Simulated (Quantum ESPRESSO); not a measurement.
## Density-of-states run of SnSb (part 1 of 3)

System: SnSb (R-3m, 2 atoms in the cell).
Method: Kohn-Sham DFT of a periodic cell, PW91 with D2, PseudoDojo 0.5 SR PBE standard, no spin polarisation (Quantum ESPRESSO 7.5).

The structure derives from an entry of the Crystallography Open Database.

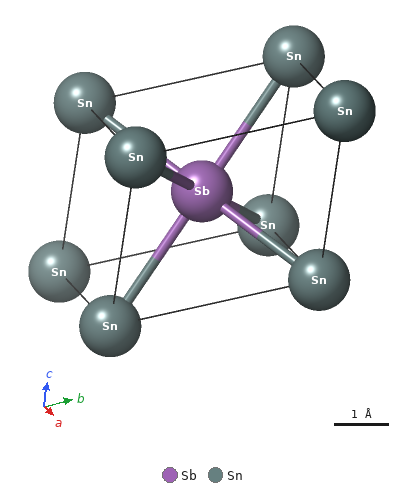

Fig. 1: The structure (ball-and-stick view of the reduced cell, seen slightly off an axis).

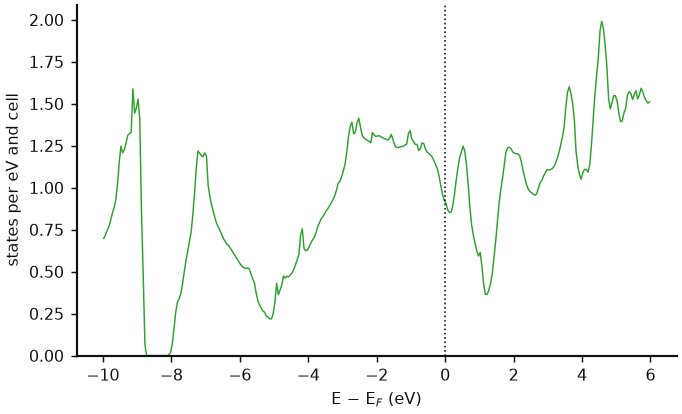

Fig. 2: Density of states from the levels on the mesh of the run, whose fine structure reflects that mesh, with energies from the Fermi level of the run. At the top of the window the curve may fall because the computed bands end.

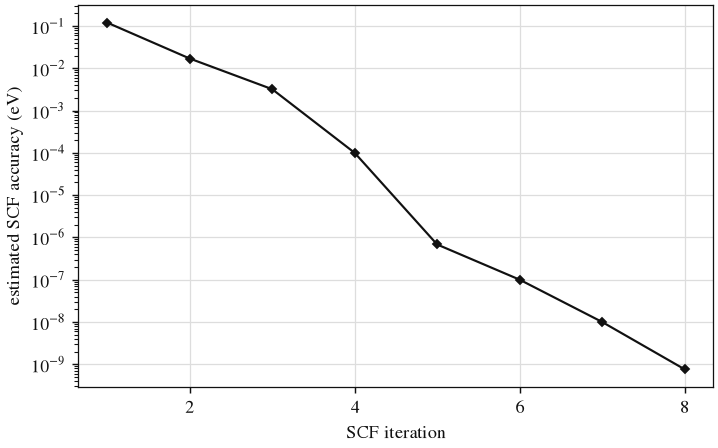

Fig. 3: Convergence of the self-consistent field: estimated SCF accuracy against the iteration. The field takes 8 iterations in all.

The input that produced these results follows, with the program's output.

The input
```
&CONTROL
  calculation = 'scf'
  prefix = 'pwscf'
  outdir = './tmp'
  pseudo_dir = './pseudo'
  tprnfor = .true.
  tstress = .true.
  disk_io = 'low'
/
&SYSTEM
  ibrav = 0
  nat = 2
  ntyp = 2
  ecutwfc = 80
  nbnd = 22
  input_dft = 'pw91'
  occupations = 'smearing'
  smearing = 'fd'
  degauss = 0.00367493
  vdw_corr = 'grimme-d2'
/
&ELECTRONS
  conv_thr = 4d-10
  electron_maxstep = 120
  mixing_beta = 0.5
/
ATOMIC_SPECIES
Sb   121.7600 Sb.upf
Sn   118.7100 Sn.upf
CELL_PARAMETERS bohr
   4.0693639815    2.3494483902    6.7534038148
  -4.0693639815    2.3494483902    6.7534038148
   0.0000000000   -4.6988967803    6.7534038148
ATOMIC_POSITIONS bohr
Sb     0.0000000000    0.0000000001   10.1301057222
Sn     0.0000000000    0.0000000000    0.0000000000
K_POINTS automatic
8 8 8 0 0 0
```

File pp_density.in
```
&INPUTPP
  prefix = 'pwscf'
  outdir = './tmp'
  filplot = 'density.dat'
  plot_num = 0
/
&PLOT
  nfile = 1
  filepp(1) = 'density.dat'
  iflag = 3
  output_format = 6
  fileout = 'density.cube'
/
```

File pp_potential.in
```
&INPUTPP
  prefix = 'pwscf'
  outdir = './tmp'
  filplot = 'potential.dat'
  plot_num = 11
/
&PLOT
  nfile = 1
  filepp(1) = 'potential.dat'
  iflag = 3
  output_format = 6
  fileout = 'potential.cube'
/
```

File pp_elf.in
```
&INPUTPP
  prefix = 'pwscf'
  outdir = './tmp'
  filplot = 'elf.dat'
  plot_num = 8
/
&PLOT
  nfile = 1
  filepp(1) = 'elf.dat'
  iflag = 3
  output_format = 6
  fileout = 'elf.cube'
/
```

File nscf.in
```
&CONTROL
  calculation = 'nscf'
  prefix = 'pwscf'
  outdir = './tmp'
  pseudo_dir = './pseudo'
  disk_io = 'low'
/
&SYSTEM
  ibrav = 0
  nat = 2
  ntyp = 2
  ecutwfc = 80
  nbnd = 22
  input_dft = 'pw91'
  occupations = 'tetrahedra_opt'
  vdw_corr = 'grimme-d2'
/
&ELECTRONS
  conv_thr = 1d-08
  electron_maxstep = 120
  mixing_beta = 0.5
/
ATOMIC_SPECIES
Sb   121.7600 Sb.upf
Sn   118.7100 Sn.upf
CELL_PARAMETERS bohr
   4.0693639815    2.3494483902    6.7534038148
  -4.0693639815    2.3494483902    6.7534038148
   0.0000000000   -4.6988967803    6.7534038148
ATOMIC_POSITIONS bohr
Sb     0.0000000000    0.0000000001   10.1301057222
Sn     0.0000000000    0.0000000000    0.0000000000
K_POINTS automatic
12 12 12 0 0 0
```

File dos.in
```
&DOS
  prefix = 'pwscf'
  outdir = './tmp'
  fildos = 'dos.dat'
  Emin = -5
  Emax = 20
  DeltaE = 0.05
/
```

Command:
```bash
OMP_NUM_THREADS=1 pw.x -in pw.in > pw.out
OMP_NUM_THREADS=1 pp.x -in pp_density.in > pp_density.out
OMP_NUM_THREADS=1 pp.x -in pp_potential.in > pp_potential.out
OMP_NUM_THREADS=1 pp.x -in pp_elf.in > pp_elf.out
OMP_NUM_THREADS=1 pw.x -in nscf.in > nscf.out
OMP_NUM_THREADS=1 dos.x -in dos.in > dos.out
```

Log
```
This program is part of the open-source Quantum ESPRESSO suite
     for quantum simulation of materials; please cite
         "P. Giannozzi et al., J. Phys.:Condens. Matter 21 395502 (2009);
         "P. Giannozzi et al., J. Phys.:Condens. Matter 29 465901 (2017);
         "P. Giannozzi et al., J. Chem. Phys. 152 154105 (2020);
          URL
     in publications or presentations arising from this work. More details at

     IMPORTANT: XC functional enforced from input :
     Exchange-correlation= PW91
                           (   1   4   2   2   0   0   0)
     Any further DFT definition will be discarded
     Please, verify this is what you really want

     Message from routine setup:
     using ibrav=0 with symmetry is DISCOURAGED, use correct ibrav instead

     G-vector sticks info
     --------------------
     sticks:   dense  smooth     PW     G-vecs:    dense   smooth      PW
     Sum        1491    1491    435                37395    37395    6021

     Using Slab Decomposition

     bravais-lattice index     =            0
     lattice parameter (alat)  =       8.2273  a.u.
     unit-cell volume          =     387.4061 (a.u.)^3
     number of atoms/cell      =            2
     number of atomic types    =            2
     number of electrons       =        29.00
     number of Kohn-Sham states=           22
     kinetic-energy cutoff     =      80.0000  Ry
     charge density cutoff     =     320.0000  Ry
     scf convergence threshold =      4.0E-10
     mixing beta               =       0.5000
     number of iterations used =            8  plain     mixing
     Exchange-correlation= PW91
                           (   1   4   2   2   0   0   0)

     celldm(1)=   8.227277  celldm(2)=   0.000000  celldm(3)=   0.000000
     celldm(4)=   0.000000  celldm(5)=   0.000000  celldm(6)=   0.000000

     crystal axes: (cart. coord. in units of alat)
               a(1) = (   0.494619   0.285568   0.820855 )
               a(2) = (  -0.494619   0.285568   0.820855 )
               a(3) = (   0.000000  -0.571136   0.820855 )

     reciprocal axes: (cart. coord. in units 2 pi/alat)
               b(1) = (  1.010880  0.583632  0.406081 )
               b(2) = ( -1.010880  0.583632  0.406081 )
               b(3) = (  0.000000 -1.167264  0.406081 )

     PseudoPot. # 1 for Sb read from file:
     Sb.upf
     Pseudo is Norm-conserving + core correction, Zval = 15.0
     Generated using ONCVPSP code by D. R. Hamann
     Using radial grid of 1434 points,  6 beta functions with:
                l(1) =   0
                l(2) =   0
                l(3) =   1
                l(4) =   1
                l(5) =   2
                l(6) =   2

     PseudoPot. # 2 for Sn read from file:
     Sn.upf
     Pseudo is Norm-conserving + core correction, Zval = 14.0
     Generated using ONCVPSP code by D. R. Hamann
     Using radial grid of 1628 points,  6 beta functions with:
                l(1) =   0
                l(2) =   0
                l(3) =   1
                l(4) =   1
                l(5) =   2
                l(6) =   2

     atomic species   valence    mass     pseudopotential
     Sb               15.00   121.76000     Sb( 1.00)
     Sn               14.00   118.71000     Sn( 1.00)

     12 Sym. Ops., with inversion, found

   Cartesian axes

     site n.     atom                  positions (alat units)
         1        Sb     tau(   1) = (   0.0000000   0.0000000   1.2312829  )
         2        Sn     tau(   2) = (   0.0000000   0.0000000   0.0000000  )

     -------------------------------------------------
     Parameters for Dispersion (Grimme-D2) Correction:
     -------------------------------------------------
       atom      VdW radius       C_6

        Sb         3.555       1333.532
        Sn         3.409       1342.899

     number of k points=    65  Fermi-Dirac smearing, width (Ry)=  0.0037
                       cart. coord. in units 2pi/alat
        k(    1) = (   0.0000000   0.0000000   0.0000000), wk =   0.0039062
        k(    2) = (   0.0000000  -0.1459080   0.0507601), wk =   0.0234375
        k(    3) = (   0.0000000  -0.2918159   0.1015201), wk =   0.0234375
        k(    4) = (   0.0000000  -0.4377239   0.1522802), wk =   0.0234375
        k(    5) = (  -0.0000000   0.5836318  -0.2030403), wk =   0.0117188
        k(    6) = (  -0.1263600  -0.0729540   0.1015201), wk =   0.0234375
        k(    7) = (  -0.1263600  -0.2188619   0.1522802), wk =   0.0468750
        k(    8) = (  -0.1263600  -0.3647699   0.2030403), wk =   0.0468750
        k(    9) = (  -0.1263600   0.6565858  -0.1522802), wk =   0.0468750
        k(   10) = (  -0.1263600   0.5106779  -0.1015201), wk =   0.0468750
        k(   11) = (  -0.1263600   0.3647699  -0.0507601), wk =   0.0468750
        k(   12) = (  -0.1263600   0.2188619  -0.0000000), wk =   0.0234375
        k(   13) = (  -0.2527200  -0.1459080   0.2030403), wk =   0.0234375
        k(   14) = (  -0.2527200  -0.2918159   0.2538003), wk =   0.0468750
        k(   15) = (  -0.2527200   0.7295398  -0.1015201), wk =   0.0468750
        k(   16) = (  -0.2527200   0.5836318  -0.0507601), wk =   0.0468750
        k(   17) = (  -0.2527200   0.4377239  -0.0000000), wk =   0.0234375
        k(   18) = (  -0.3790800  -0.2188619   0.3045604), wk =   0.0234375
        k(   19) = (  -0.3790800   0.8024938  -0.0507601), wk =   0.0468750
        k(   20) = (  -0.3790800   0.6565858  -0.0000000), wk =   0.0234375
        k(   21) = (   0.5054400   0.2918159  -0.4060805), wk =   0.0117188
        k(   22) = (   0.0000000   0.0000000   0.1522802), wk =   0.0078125
        k(   23) = (   0.0000000  -0.1459080   0.2030403), wk =   0.0234375
        k(   24) = (   0.0000000  -0.2918159   0.2538003), wk =   0.0234375
        k(   25) = (  -0.0000000   0.7295398  -0.1015201), wk =   0.0234375
        k(   26) = (  -0.0000000   0.5836318  -0.0507601), wk =   0.0234375
        k(   27) = (  -0.0000000   0.4377239  -0.0000000), wk =   0.0234375
        k(   28) = (  -0.0000000   0.2918159   0.0507601), wk =   0.0234375
        k(   29) = (  -0.1263600  -0.0729540   0.2538003), wk =   0.0234375
        k(   30) = (  -0.1263600  -0.2188619   0.3045604), wk =   0.0468750
        k(   31) = (  -0.1263600   0.8024938  -0.0507601), wk =   0.0468750
        k(   32) = (  -0.1263600   0.6565858  -0.0000000), wk =   0.0468750
        k(   33) = (  -0.1263600   0.5106779   0.0507601), wk =   0.0468750
        k(   34) = (  -0.1263600   0.3647699   0.1015201), wk =   0.0468750
        k(   35) = (  -0.2527200  -0.1459080   0.3553205), wk =   0.0234375
        k(   36) = (  -0.2527200   0.8754478  -0.0000000), wk =   0.0468750
        k(   37) = (  -0.2527200   0.7295398   0.0507601), wk =   0.0468750
        k(   38) = (  -0.2527200   0.5836318   0.1015201), wk =   0.0468750
        k(   39) = (  -0.2527200   0.4377239   0.1522802), wk =   0.0468750
        k(   40) = (   0.6318000   0.3647699  -0.3553205), wk =   0.0234375
        k(   41) = (   0.6318000   0.2188619  -0.3045604), wk =   0.0468750
        k(   42) = (   0.6318000   0.0729540  -0.2538003), wk =   0.0468750
        k(   43) = (   0.6318000  -0.0729540  -0.2030403), wk =   0.0234375
        k(   44) = (   0.5054400   0.2918159  -0.2538003), wk =   0.0234375
        k(   45) = (   0.5054400   0.1459080  -0.2030403), wk =   0.0468750
        k(   46) = (   0.3790800   0.2188619  -0.1522802), wk =   0.0234375
        k(   47) = (   0.0000000   0.0000000   0.3045604), wk =   0.0078125
        k(   48) = (   0.0000000  -0.1459080   0.3553205), wk =   0.0234375
        k(   49) = (  -0.0000000   0.8754478  -0.0000000), wk =   0.0234375
        k(   50) = (  -0.0000000   0.7295398   0.0507601), wk =   0.0234375
        k(   51) = (  -0.0000000   0.5836318   0.1015201), wk =   0.0234375
        k(   52) = (  -0.1263600  -0.0729540   0.4060805), wk =   0.0234375
        k(   53) = (  -0.1263600   0.9484018   0.0507601), wk =   0.0468750
        k(   54) = (  -0.1263600   0.8024938   0.1015201), wk =   0.0468750
        k(   55) = (  -0.1263600   0.6565858   0.1522802), wk =   0.0468750
        k(   56) = (   0.7581600   0.4377239  -0.3045604), wk =   0.0234375
        k(   57) = (   0.7581600   0.2918159  -0.2538003), wk =   0.0468750
        k(   58) = (   0.7581600   0.1459080  -0.2030403), wk =   0.0234375
        k(   59) = (   0.6318000   0.3647699  -0.2030403), wk =   0.0234375
        k(   60) = (   0.0000000   0.0000000   0.4568406), wk =   0.0078125
        k(   61) = (   0.0000000   1.0213557   0.1015201), wk =   0.0234375
        k(   62) = (   0.0000000   0.8754478   0.1522802), wk =   0.0234375
        k(   63) = (   0.8845200   0.5106779  -0.2538003), wk =   0.0234375
        k(   64) = (   0.8845200   0.3647699  -0.2030403), wk =   0.0234375
        k(   65) = (  -0.0000000   0.0000000  -0.6091208), wk =   0.0039062

     Dense  grid:    37395 G-vectors     FFT dimensions: (  48,  48,  48)

     Initial potential from superposition of free atoms

     starting charge      28.9979, renormalised to      29.0000
     Starting wfcs are   18 randomized atomic wfcs +    4 random wfcs

     Self-consistent Calculation

     iteration #  1     ecut=    80.00 Ry     beta= 0.50
     Davidson diagonalization with overlap
     ethr =  1.00E-02,  avg # of iterations =  5.1

     Threshold (ethr) on eigenvalues was too large:
     Diagonalizing with lowered threshold

     Davidson diagonalization with overlap
     c_bands:  1 eigenvalues not converged
     ethr =  2.93E-05,  avg # of iterations =  6.5

     total energy              =    -339.91340701 Ry
     estimated scf accuracy    <       0.00873835 Ry

     iteration #  2     ecut=    80.00 Ry     beta= 0.50
     Davidson diagonalization with overlap
     ethr =  3.01E-05,  avg # of iterations =  1.9

     total energy              =    -339.91458956 Ry
     estimated scf accuracy    <       0.00124835 Ry

     iteration #  3     ecut=    80.00 Ry     beta= 0.50
     Davidson diagonalization with overlap
     c_bands:  1 eigenvalues not converged
     ethr =  4.30E-06,  avg # of iterations =  2.5

     total energy              =    -339.91471005 Ry
     estimated scf accuracy    <       0.00023735 Ry

     iteration #  4     ecut=    80.00 Ry     beta= 0.50
     Davidson diagonalization with overlap
     ethr =  8.18E-07,  avg # of iterations =  5.0

     total energy              =    -339.91473173 Ry
     estimated scf accuracy    <       0.00000746 Ry

     iteration #  5     ecut=    80.00 Ry     beta= 0.50
     Davidson diagonalization with overlap
     ethr =  2.57E-08,  avg # of iterations =  4.4

     total energy              =    -339.91473502 Ry
     estimated scf accuracy    <       0.00000005 Ry

     iteration #  6     ecut=    80.00 Ry     beta= 0.50
     Davidson diagonalization with overlap
     ethr =  1.67E-10,  avg # of iterations =  3.3

     total energy              =    -339.91473505 Ry
     estimated scf accuracy    <          7.6E-09 Ry

     iteration #  7     ecut=    80.00 Ry     beta= 0.50
     Davidson diagonalization with overlap
     ethr =  2.63E-11,  avg # of iterations =  1.3

     total energy              =    -339.91473505 Ry
     estimated scf accuracy    <          7.6E-10 Ry
```

Timing: the Quantum ESPRESSO run behind this (2 atoms in its input) took 4.4 min (wall time) on one thread of Intel Xeon Platinum 8581C (Emerald Rapids). The host was shared with other jobs.
